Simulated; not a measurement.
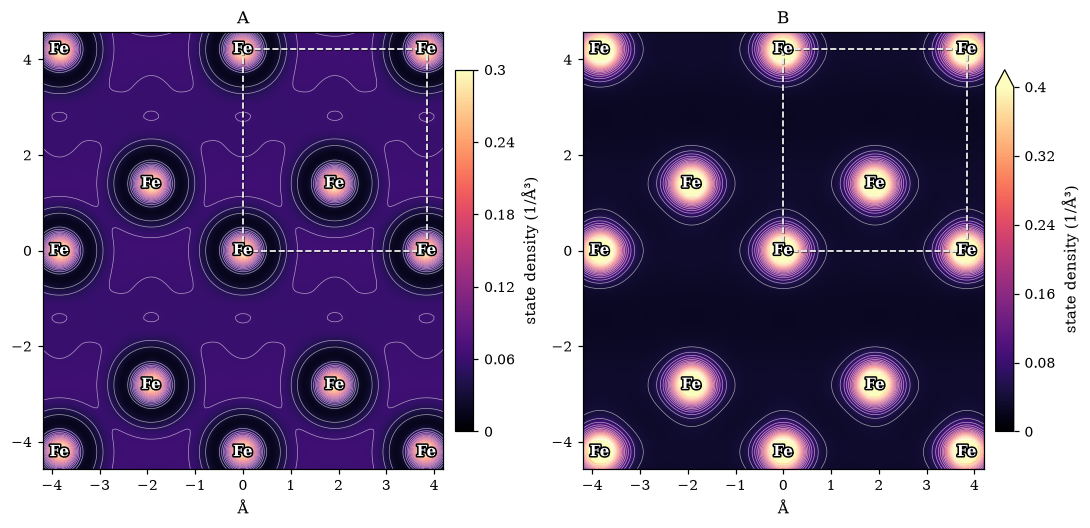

Fe: densities of the states in two energy windows, on the (110) plane of the conventional cell.

Space group P6_3/mmc; the calculation finds a residual pressure of about −11 GPa at this fixed cell; computed without spin polarisation. This isn't the usual form at ambient conditions. The cell comes from a database of computed structures, not from a measurement.

Computed with DFT LDA, scalar-relativistic, plane waves, PAW.

The plotted fields are those of the smooth pseudo-waves, so they aren't physical inside the PAW spheres.

### The windows, about the Fermi level, are −9.2 to −6.1 eV and −6.1 to −3.1 eV. Which panel shows which?

Panel A: −9.2 to −6.1 eV, the lower third of the occupied valence band, mainly Fe 4s (90 %).
Panel B: −6.1 to −3.1 eV, the middle third of the occupied valence band, mainly Fe 3d (85 %) and Fe 4s (15 %).
The characters are Löwdin shares on a minimal set of atomic orbitals.

The run took 3.1 s on 1 thread of Arm Neoverse V2, on a shared host, peak memory 0.32 GiB.
